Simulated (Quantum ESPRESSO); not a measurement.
# TiO2 (Anatase) (I4_1/amd) in Quantum ESPRESSO: convergence with wavefunction cutoff

Aim: find how far wavefunction cutoff must go before the results for TiO2 (Anatase) settle, at LDA. This setting moves, with any that are tied to it; all else stays.

Program: Quantum ESPRESSO 7.5. These are calculated values, not measurements. Logs are shortened: lines on timing, memory, paths and dates and some standing lists are left out, and cuts for length are marked.

**1. The crystal as given**

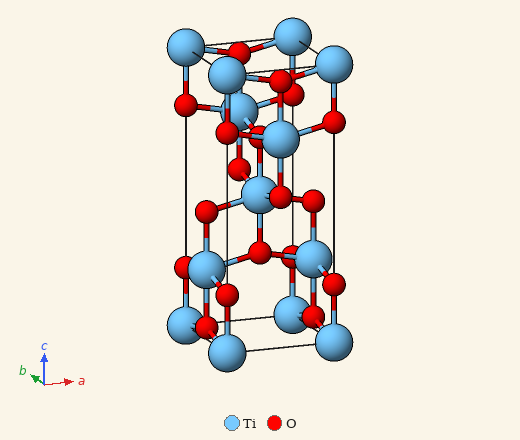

The structure, seen slightly off an axis (titanium blue, oxygen red).

**2. With wavefunction cutoff 18 Ry**

pw.in reads:

```
&CONTROL
  calculation = 'scf'
  prefix = 'pwscf'
  outdir = './tmp'
  pseudo_dir = './pseudo'
  tprnfor = .true.
  tstress = .true.
  disk_io = 'nowf'
/
&SYSTEM
  ibrav = 0
  nat = 6
  ntyp = 2
  ecutwfc = 18
  ecutrho = 360
  nbnd = 33
  occupations = 'smearing'
  smearing = 'gaussian'
  degauss = 0.00367493
/
&ELECTRONS
  conv_thr = 1.2d-09
  electron_maxstep = 120
  mixing_beta = 0.5
/
ATOMIC_SPECIES
Ti    47.8670 ti_lda_v1.4.uspp.F.UPF
O     15.9990 o_lda_v1.2.uspp.F.UPF
CELL_PARAMETERS angstrom
  -1.8921000000    1.8921000000    4.7573000000
   1.8921000000   -1.8921000000    4.7573000000
   1.8921000000    1.8921000000   -4.7573000000
ATOMIC_POSITIONS crystal
Ti     0.7500000000    0.2500000000    0.5000000000
Ti     0.0000000000    0.0000000000    0.0000000000
O      0.7919000000    0.7919000000    0.0000000000
O      0.5419000000    0.0419000000    0.5000000000
O      0.9581000000    0.4581000000    0.5000000000
O      0.2081000000    0.2081000000    0.0000000000
K_POINTS automatic
8 8 8 0 0 0
```

Potentials or basis: GBRV 1.5 LDA.

Run with:

```console
OMP_NUM_THREADS=1 pw.x -in pw.in > pw.out
```

Run time: 33 s. Hardware: 1 thread of Intel Xeon Platinum 8488C (Sapphire Rapids), shared host; peak memory 0.24 GiB.

Results:

| Property | Result |
| --- | --- |
| Free energy | -4987.1372 eV |
| Pressure | -218.6 GPa |
| Largest force | 0.420 eV/Å |
| Band gap on the k mesh | 2.28 eV, indirect (least direct gap 2.61 eV) |

**3. With wavefunction cutoff 22 Ry**

pw.in, as its differences from that of step 2:

```diff
@@ -13,3 +13,3 @@
   ntyp = 2
-  ecutwfc = 18
+  ecutwfc = 22
   ecutrho = 360
```

Potentials or basis: GBRV 1.5 LDA.

Run with:

```console
OMP_NUM_THREADS=1 pw.x -in pw.in > pw.out
```

Run time: 35 s. Hardware: 1 thread of Intel Xeon Platinum 8488C (Sapphire Rapids), shared host; peak memory 0.25 GiB.

What came out:

| Quantity | Value |
| --- | --- |
| Free energy | -5004.4364 eV |
| Pressure | -94.2 GPa |
| Largest force | 0.085 eV/Å |
| Band gap on the k mesh | 2.07 eV, indirect (least direct gap 2.38 eV) |

**4. With wavefunction cutoff 27 Ry**

pw.in, as its differences from that of step 3:

```diff
@@ -13,3 +13,3 @@
   ntyp = 2
-  ecutwfc = 22
+  ecutwfc = 27
   ecutrho = 360
```

Run with:

```console
OMP_NUM_THREADS=1 pw.x -in pw.in > pw.out
```

Run time: 50 s. Hardware: 1 thread of Intel Xeon Platinum 8488C (Sapphire Rapids), shared host; peak memory 0.26 GiB.

Results:

```yaml
Free_energy: -5011.1470 eV
Pressure: -29.3 GPa
Largest_force: 0.070 eV/Å
Band_gap_on_the_k_mesh: 2.07 eV, indirect (least direct gap 2.38 eV)
```

**5. With wavefunction cutoff 31 Ry**

pw.in, as its differences from that of step 4:

```diff
@@ -13,3 +13,3 @@
   ntyp = 2
-  ecutwfc = 27
+  ecutwfc = 31
   ecutrho = 360
```

Run with:

```console
OMP_NUM_THREADS=1 pw.x -in pw.in > pw.out
```

It took 70 s on 1 thread of Intel Xeon Platinum 8488C (Sapphire Rapids), shared host; peak memory 0.26 GiB.

What came out:

| Property | Result |
| --- | --- |
| Free energy | -5012.4007 eV |
| Pressure | -12.7 GPa |
| Largest force | 0.091 eV/Å |
| Band gap on the k mesh | 2.06 eV, indirect (least direct gap 2.37 eV) |

**6. With wavefunction cutoff 36 Ry**

pw.in, as its differences from that of step 5:

```diff
@@ -13,3 +13,3 @@
   ntyp = 2
-  ecutwfc = 31
+  ecutwfc = 36
   ecutrho = 360
```

Potentials or basis: GBRV 1.5 LDA.

Run with:

```console
OMP_NUM_THREADS=1 pw.x -in pw.in > pw.out
```

It took 65 s on 1 thread of Intel Xeon Platinum 8488C (Sapphire Rapids), shared host; peak memory 0.28 GiB.

The run converged. Its results:

- Free energy: -5012.7132 eV
- Pressure: -6.8 GPa
- Largest force: 0.099 eV/Å
- Band gap on the k mesh: 2.06 eV, indirect (least direct gap 2.37 eV)

**7. With wavefunction cutoff 40 Ry**

pw.in, as its differences from that of step 6:

```diff
@@ -13,3 +13,3 @@
   ntyp = 2
-  ecutwfc = 36
+  ecutwfc = 40
   ecutrho = 360
```

Run with:

```console
OMP_NUM_THREADS=1 pw.x -in pw.in > pw.out
```

It took 95 s on 1 thread of Intel Xeon Platinum 8488C (Sapphire Rapids), shared host; peak memory 0.28 GiB.

The run converged. Its results:

```yaml
Free_energy: -5012.7403 eV
Pressure: -5.9 GPa
Largest_force: 0.099 eV/Å
Band_gap_on_the_k_mesh: 2.06 eV, indirect (least direct gap 2.37 eV)
```

**8. With wavefunction cutoff 45 Ry**

pw.in, as its differences from that of step 7:

```diff
@@ -13,3 +13,3 @@
   ntyp = 2
-  ecutwfc = 40
+  ecutwfc = 45
   ecutrho = 360
```

Run with:

```console
OMP_NUM_THREADS=1 pw.x -in pw.in > pw.out
```

It took 1.7 min on 1 thread of Intel Xeon Platinum 8488C (Sapphire Rapids), shared host; peak memory 0.29 GiB.

Results (log left out):

- Free energy: -5012.7458 eV
- Pressure: -6.0 GPa
- Largest force: 0.100 eV/Å
- Band gap on the k mesh: 2.06 eV, indirect (least direct gap 2.37 eV)

**9. With wavefunction cutoff 54 Ry**

pw.in, as its differences from that of step 8:

```diff
@@ -13,4 +13,4 @@
   ntyp = 2
-  ecutwfc = 45
-  ecutrho = 360
+  ecutwfc = 54
+  ecutrho = 432
   nbnd = 33
```

Potentials or basis: GBRV 1.5 LDA.

Run with:

```console
OMP_NUM_THREADS=1 pw.x -in pw.in > pw.out
```

It took 2.4 min on 1 thread of Intel Xeon Platinum 8488C (Sapphire Rapids), shared host; peak memory 0.38 GiB.

It converged, with:

```
Free energy            : -5012.7734 eV
Pressure               : -6.1 GPa
Largest force          : 0.100 eV/Å
Band gap on the k mesh : 2.06 eV, indirect (least direct gap 2.37 eV)
```

**10. With wavefunction cutoff 68 Ry**

pw.in, as its differences from that of step 9:

```diff
@@ -13,4 +13,4 @@
   ntyp = 2
-  ecutwfc = 54
-  ecutrho = 432
+  ecutwfc = 68
+  ecutrho = 544
   nbnd = 33
```

Potentials or basis: GBRV 1.5 LDA.

Run with:

```console
OMP_NUM_THREADS=1 pw.x -in pw.in > pw.out
```

pw.out:

```text
This program is part of the open-source Quantum ESPRESSO suite
     for quantum simulation of materials; please cite
         "P. Giannozzi et al., J. Phys.:Condens. Matter 21 395502 (2009);
         "P. Giannozzi et al., J. Phys.:Condens. Matter 29 465901 (2017);
         "P. Giannozzi et al., J. Chem. Phys. 152 154105 (2020);
     in publications or presentations arising from this work. More details at

     Message from routine setup:
     using ibrav=0 with symmetry is DISCOURAGED, use correct ibrav instead

     G-vector sticks info
     --------------------
     sticks:   dense  smooth     PW     G-vecs:    dense   smooth      PW
     Sum        3947    1965    657                98639    34799    6747

     Using Slab Decomposition

     bravais-lattice index     =            0
     lattice parameter (alat)  =      10.3145  a.u.
     unit-cell volume          =     459.7326 (a.u.)^3
     number of atoms/cell      =            6
     number of atomic types    =            2
     number of electrons       =        48.00
     number of Kohn-Sham states=           33
     kinetic-energy cutoff     =      68.0000  Ry
     charge density cutoff     =     544.0000  Ry
     scf convergence threshold =      1.2E-09
     mixing beta               =       0.5000
     number of iterations used =            8  plain     mixing
     Exchange-correlation= SLA  PZ   NOGX NOGC
                           (   1   1   0   0   0   0   0)

     celldm(1)=  10.314510  celldm(2)=   0.000000  celldm(3)=   0.000000
     celldm(4)=   0.000000  celldm(5)=   0.000000  celldm(6)=   0.000000

     crystal axes: (cart. coord. in units of alat)
               a(1) = (  -0.346653   0.346653   0.871587 )
               a(2) = (   0.346653  -0.346653   0.871587 )
               a(3) = (   0.346653   0.346653  -0.871587 )

     reciprocal axes: (cart. coord. in units 2 pi/alat)
               b(1) = (  0.000000  1.442367  0.573666 )
               b(2) = (  1.442367  0.000000  0.573666 )
               b(3) = (  1.442367  1.442367  0.000000 )

     PseudoPot. # 1 for Ti read from file:
     ti_lda_v1.4.uspp.F.UPF
     Pseudo is Ultrasoft + core correction, Zval = 12.0
     Generated by new atomic code, or converted to UPF format
     Using radial grid of  851 points,  6 beta functions with:
                l(1) =   0
                l(2) =   0
                l(3) =   1
                l(4) =   1
                l(5) =   2
                l(6) =   2
     Q(r) pseudized with  6 coefficients,  rinner =    1.000   1.000   1.000
                                                       1.000   1.000

     PseudoPot. # 2 for O  read from file:
     o_lda_v1.2.uspp.F.UPF
     Pseudo is Ultrasoft + core correction, Zval =  6.0
     Generated by new atomic code, or converted to UPF format
     Using radial grid of  737 points,  5 beta functions with:
                l(1) =   0
                l(2) =   0
                l(3) =   1
                l(4) =   1
                l(5) =   2
     Q(r) pseudized with  8 coefficients,  rinner =    0.900   0.900   0.900
                                                       0.900   0.900

     atomic species   valence    mass     pseudopotential
     Ti               12.00    47.86700     Ti( 1.00)
     O                 6.00    15.99900     O ( 1.00)

     16 Sym. Ops., with inversion, found ( 8 have fractional translation)

   Cartesian axes

     site n.     atom                  positions (alat units)
         1        Ti     tau(   1) = (   0.0000000   0.3466525   0.4357936  )
         2        Ti     tau(   2) = (   0.0000000   0.0000000   0.0000000  )
         3        O      tau(   3) = (  -0.0000000  -0.0000000   1.3804197  )
         4        O      tau(   4) = (  -0.0000000   0.3466525   0.0730390  )
         5        O      tau(   5) = (   0.0000000   0.3466525   0.7985481  )
         6        O      tau(   6) = (   0.0000000   0.0000000   0.3627546  )

     number of k points=    59  Gaussian smearing, width (Ry)=  0.0037
                       cart. coord. in units 2pi/alat
        k(    1) = (   0.0000000   0.0000000   0.0000000), wk =   0.0039062
        k(    2) = (   0.1802958   0.1802958   0.0000000), wk =   0.0156250
        k(    3) = (   0.3605917   0.3605917   0.0000000), wk =   0.0156250
        k(    4) = (   0.5408875   0.5408875   0.0000000), wk =   0.0156250
        k(    5) = (  -0.7211833  -0.7211833   0.0000000), wk =   0.0078125
        k(    6) = (   0.1802958   0.0000000   0.0717083), wk =   0.0312500
[... 51 lines left out ...]
        k(   58) = (  -1.2620708  -0.1802958   0.0000000), wk =   0.0156250
        k(   59) = (  -1.4423666  -1.4423666  -0.5736661), wk =   0.0039062

     Dense  grid:    98639 G-vectors     FFT dimensions: (  80,  80,  80)

     Smooth grid:    34799 G-vectors     FFT dimensions: (  60,  60,  60)

     Check: negative core charge=   -0.000006

     Initial potential from superposition of free atoms

     starting charge      45.9999, renormalised to      48.0000

     negative rho (up, down):  1.749E-03 0.000E+00
     Starting wfcs are   36 randomized atomic wfcs

     Self-consistent Calculation

     iteration #  1     ecut=    68.00 Ry     beta= 0.50
     Davidson diagonalization with overlap
     ethr =  1.00E-02,  avg # of iterations =  2.0

     negative rho (up, down):  2.684E-03 0.000E+00
[... 67 lines left out ...]
     iteration #  9     ecut=    68.00 Ry     beta= 0.50
     Davidson diagonalization with overlap
     ethr =  2.18E-10,  avg # of iterations =  2.0

     negative rho (up, down):  1.684E-03 0.000E+00

     End of self-consistent calculation

          k = 0.0000 0.0000 0.0000 (  4359 PWs)   bands (ev):

   -48.7715 -48.7057 -25.5887 -25.3381 -25.3381 -25.2618 -25.2618 -25.1722
   -10.3992  -9.3336  -9.1688  -8.8270   2.9758   3.0868   3.0868   3.4717
     4.8298   4.8298   4.9015   6.1848   6.1848   6.1850   6.4729   6.4729
     8.9782   9.7491  10.8969  10.8969  10.9347  10.9347  12.0626  12.3381
    12.3592
[... 139 lines left out ...]
   -48.7531 -48.7203 -25.5564 -25.4721 -25.3470 -25.2967 -25.2456 -25.2008
    -9.8118  -9.0969  -8.8319  -8.7335   2.4275   2.6682   3.2150   3.2570
     3.4624   4.7051   4.8696   4.9407   4.9512   5.9706   6.1095   6.3133
    10.1302  10.4543  10.4869  10.5894  11.2260  11.4081  12.4553  13.0740
    13.5872

          k =-0.5409 0.1803-0.2868 (  4349 PWs)   bands (ev):

   -48.7531 -48.7202 -25.5510 -25.4622 -25.3603 -25.3041 -25.2431 -25.1982
    -9.7610  -9.0529  -8.9517  -8.7199   2.2329   2.9049   3.1508   3.2636
     3.6245   4.2378   4.6766   5.0913   5.5140   5.7623   6.2512   6.4425
     9.9920  10.1782  10.5203  10.5988  10.9852  11.2671  12.6238  13.4435
    13.5158

          k =-0.3606 0.3606-0.2868 (  4354 PWs)   bands (ev):

   -48.7531 -48.7202 -25.5454 -25.4495 -25.3759 -25.3115 -25.2412 -25.1956
    -9.6990  -9.0709  -8.9796  -8.7475   2.3234   2.5287   3.1766   3.4028
     3.8501   4.4370   4.5832   4.7773   5.4231   6.0299   6.2044   6.6766
     9.8662  10.2308  10.2890  10.5123  10.8798  11.1003  12.7096  13.4624
    13.9826
[... 299 lines left out ...]
   -48.7387 -48.7387 -25.3842 -25.3842 -25.3633 -25.3633 -25.2362 -25.2362
    -9.7793  -9.7793  -9.1133  -9.1133   3.1774   3.1774   3.2309   3.2309
     4.8511   4.8511   5.5813   5.5813   5.6778   5.6778   6.8299   6.8299
     9.3494   9.3494  10.6824  10.6824  11.1650  11.1650  11.9807  11.9807
    12.8213

     the Fermi energy is     7.9500 ev

!    total energy              =    -368.43318753 Ry
     estimated scf accuracy    <          1.0E-09 Ry
     smearing contrib. (-TS)   =      -0.00000000 Ry
     internal energy E=F+TS    =    -368.43318753 Ry

     The total energy is F=E-TS. E is the sum of the following terms:
     one-electron contribution =    -160.86439112 Ry
     hartree contribution      =     101.01024594 Ry
     xc contribution           =     -64.40217300 Ry
     ewald contribution        =    -244.17686934 Ry

     convergence has been achieved in   9 iterations

     negative rho (up, down):  1.684E-03 0.000E+00

     Forces acting on atoms (cartesian axes, Ry/au):

     atom    1 type  1   force =    -0.00000000   -0.00000000    0.00000000
     atom    2 type  1   force =     0.00000000    0.00000000   -0.00000000
     atom    3 type  2   force =    -0.00000000   -0.00000000    0.00393507
     atom    4 type  2   force =     0.00000000   -0.00000000    0.00393507
     atom    5 type  2   force =    -0.00000000   -0.00000000   -0.00393507
     atom    6 type  2   force =    -0.00000000   -0.00000000   -0.00393507

     Total force =     0.007870     Total SCF correction =     0.000004

     Computing stress (Cartesian axis) and pressure

     negative rho (up, down):  1.684E-03 0.000E+00
          total   stress  (Ry/bohr**3)                   (kbar)     P=      -59.71
  -0.00042448   0.00000000   0.00000000          -62.44        0.00        0.00
   0.00000000  -0.00042448   0.00000000            0.00      -62.44        0.00
   0.00000000   0.00000000  -0.00036876            0.00        0.00      -54.25

=------------------------------------------------------------------------------=
   JOB DONE.
=------------------------------------------------------------------------------=
```

Run time: 3.3 min. Hardware: 1 thread of Intel Xeon Platinum 8488C (Sapphire Rapids), shared host; peak memory 0.53 GiB.

Results:

```yaml
Free_energy: -5012.7889 eV
Pressure: -6.0 GPa
Largest_force: 0.101 eV/Å
Band_gap_on_the_k_mesh: 2.06 eV, indirect (least direct gap 2.37 eV)
```

**11. Summary**

| wavefunction cutoff | energy less the tightest run, at zero smearing (meV/atom) | pressure (GPa) | largest force (eV/Å) | gap on the mesh (eV) | SCF cycles | CPU time (s) | peak memory (GiB) |
| --- | --- | --- | --- | --- | --- | --- | --- |
| 18 Ry | 4275.29 | -218.62 | 0.420 | 2.283 | 10 | 33 | 0.24 |
| 22 Ry | 1392.08 | -94.15 | 0.085 | 2.068 | 10 | 35 | 0.25 |
| 27 Ry | 273.65 | -29.27 | 0.070 | 2.070 | 10 | 49 | 0.26 |
| 31 Ry | 64.69 | -12.67 | 0.091 | 2.064 | 10 | 65 | 0.26 |
| 36 Ry | 12.61 | -6.81 | 0.099 | 2.062 | 9 | 63 | 0.28 |
| 40 Ry | 8.10 | -5.93 | 0.099 | 2.062 | 9 | 92 | 0.28 |
| 45 Ry | 7.19 | -6.01 | 0.100 | 2.062 | 9 | 99 | 0.29 |
| 54 Ry | 2.59 | -6.13 | 0.100 | 2.062 | 9 | 140 | 0.38 |
| 68 Ry | 0.00 | -5.97 | 0.101 | 2.062 | 9 | 200 | 0.53 |

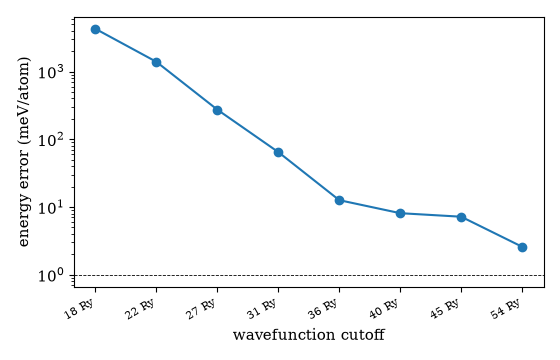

Size of the energy error against the tightest run, which is left out; errors under 0.01 meV/atom are drawn at 0.01, and the dashed line marks 1 meV/atom.

Against the tightest run, the largest force stays within 0.005 eV/Å from 36 Ry on; the gap on the mesh stays within 0.01 eV from 22 Ry on. Not settled before the last step: the energy (to 1 meV/atom), the pressure (to 0.1 GPa). The tightest run that finished is the yardstick and may itself not be fully converged.
